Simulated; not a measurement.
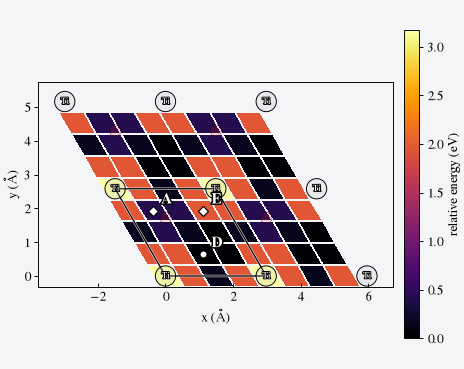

N on a Ti₂O(001) slab cut from the P-3m1 phase (6 atoms of substrate and one adsorbate in a 1 × 1 cell). 
- One N atom a 1 × 1 cell is placed over a mesh of places on the rigid (0 0 1) surface, and only its height is relaxed.
- Places are given modulo a cell vector. The map is drawn in real space over the plane of the surface.
- Grid: 4 × 4 points.
- Energies are in eV, from the lowest grid point.
- This mesh misses the points at thirds of the hexagonal cell. With one adsorbate in each 1 × 1 cell, its nearest image is 3.0 Å away, so neighbouring adsorbates interact.
- Level of theory: DFT PBE, scalar-relativistic, plane waves, PAW.

The picture shows one coloured cell a grid point, labelled circles for the atoms of the top layer and small ones for the second layer, the outline of one cell of the 2 × 2 shown, lettered points.

Is E the lowest point of the computed grid?

Answer. No. E lies 1.95 eV above the lowest grid point, which is at (2/4, 1/4) of the cell vectors [nearest 1 Ti at 1.65 Å].

Rank the lettered points by energy, lowest first.

Answer. D (0.00 eV), A (0.42 eV), E (1.95 eV).
